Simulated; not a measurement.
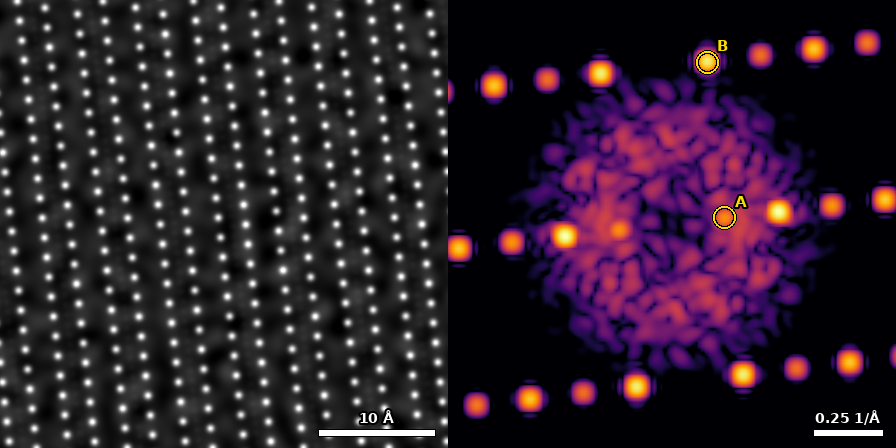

Dark-field STEM-like image of SnO (P4/nmm, No. 129) along [210]. Simulated incoherent Z contrast: every atom adds Z^1.7 spread by a probe of 0.55 Å full width; channelling and multiple scattering are left out. The probe carries 25 % of its weight in a tail 2.5 times as wide. The speckle of an amorphous layer was added. Structure: the geometry relaxed with DFT PBE, scalar-relativistic, plane waves, PAW.

The right panel is the modulus of the image's Fourier transform on a logarithmic scale.

a = 3.868 Å, b = 3.868 Å, c = 5.085 Å, α = 90.00°, β = 90.00°, γ = 90.00°

Index the marked spots and give their plane spacings (the zone axis points at the viewer; indices equivalent by symmetry, or all signs reversed, are as good).

A: (001), d = 5.09 Å; B: (1 -2 1), d = 1.64 Å. A and B enclose 71°, and every spot obeys the zone law hu + kv + lw = 0 for [210].

Time and hardware: the PBE cell relaxation behind this (8 atoms in its input) needed 4.6 min on one thread of Arm Neoverse V2, with a peak memory of 0.71 GiB. The host was shared, so the time is rough. The program was a development build.
